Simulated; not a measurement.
System: GaBO₃.

The calculation's input:

```
crystal:
  lattice:
    - [2.28295, 1.318061797, 4.7254666667]
    - [-2.28295, 1.318061797, 4.7254666667]
    - [0.0, -2.6361235941, 4.7254666667]
  atoms:
    - { symbol: Ga, position: [0.0, 0.0, 0.0] }
    - { symbol: Ga, position: [0.5, 0.5, 0.5] }
    - { symbol: B, position: [0.25, 0.25, 0.25] }
    - { symbol: B, position: [0.75, 0.75, 0.75] }
    - { symbol: O, position: [0.55201, 0.25, 0.94799] }
    - { symbol: O, position: [0.94799, 0.55201, 0.25] }
    - { symbol: O, position: [0.25, 0.94799, 0.55201] }
    - { symbol: O, position: [0.44799, 0.75, 0.05201] }
    - { symbol: O, position: [0.05201, 0.44799, 0.75] }
    - { symbol: O, position: [0.75, 0.05201, 0.44799] }
basis:
  ecutwfc: 420
kpoints:
  mp_grid: { grid: [6, 6, 6] }
hamiltonian:
  xc: pbe
scf:
  occupations: { method: gaussian, width: 0.02 }
output:
  forces: true
  stress: true
  eigenvalues: true
  populations: true
  write_density: true
  write_potential: true
  elf: true
  volumetric_format: npy
```

Run with:

```sh
dft run input.yaml --threads 2 --pin off --max-ram 5120MiB --backend cpu --events-out ev --progress --plain --runs-dir out
```

Below, planes, directions and counts refer to the conventional cell (a = 4.57 Å, b = 4.57 Å, c = 14.18 Å, α = 90.00°, β = 90.00°, γ = 120.00°).

Space group R-3c; computed pressure about 9 GPa in this cell.

The calculation used an electronic-structure code, DFT PBE, scalar-relativistic, plane waves, PAW.

### What will maps of the valence pseudo-density and electron localisation function show?

B–O (1.38 Å): ρ is about 2.1 e/Å³ halfway; the ELF peaks at about 0.90 between the atoms (a polar covalent bond).
Ga–O (1.99 Å): the density is about 0.6 e/Å³ at the midpoint; the ELF peaks at about 0.85 in the valence shell of O, 0.6 Å from its nucleus, and is about 0.30 at the midpoint.

### Does the calculation give a band gap?

It is gapped, with a Kohn–Sham gap of 4.4 eV on the k-point mesh (the band edges may lie off the mesh, which would make the gap smaller).

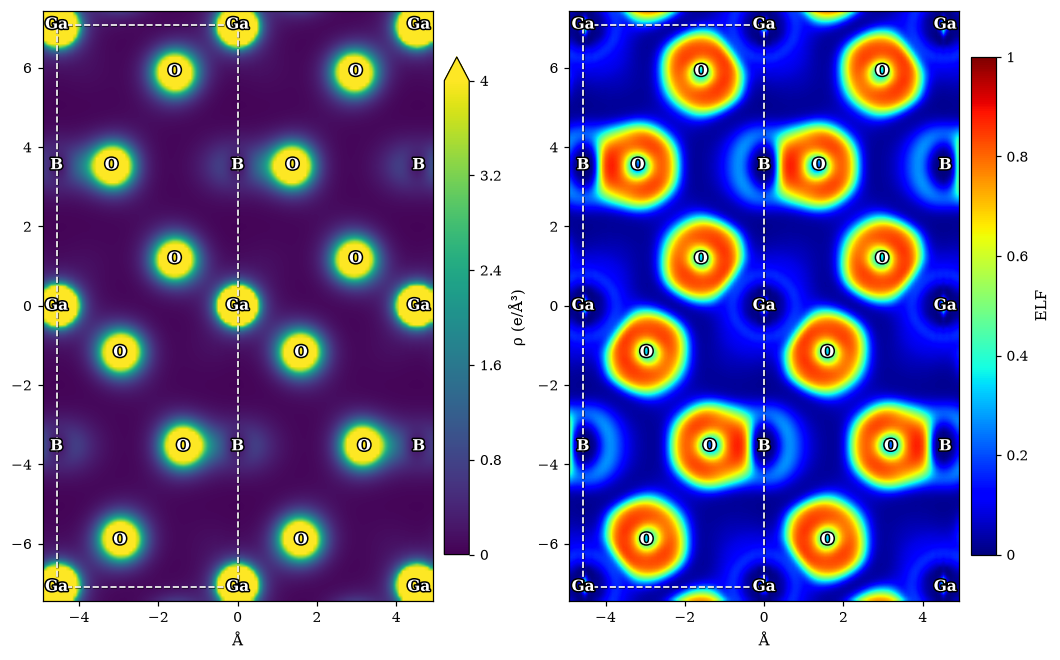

Computed valence pseudo-density and electron localisation function on the (100) plane of the conventional cell, in this order. 

Cost: the PBE single point behind this (10 atoms in its input) took 5.4 s of wall time on 2 threads (processor not recorded). The program was a development build.
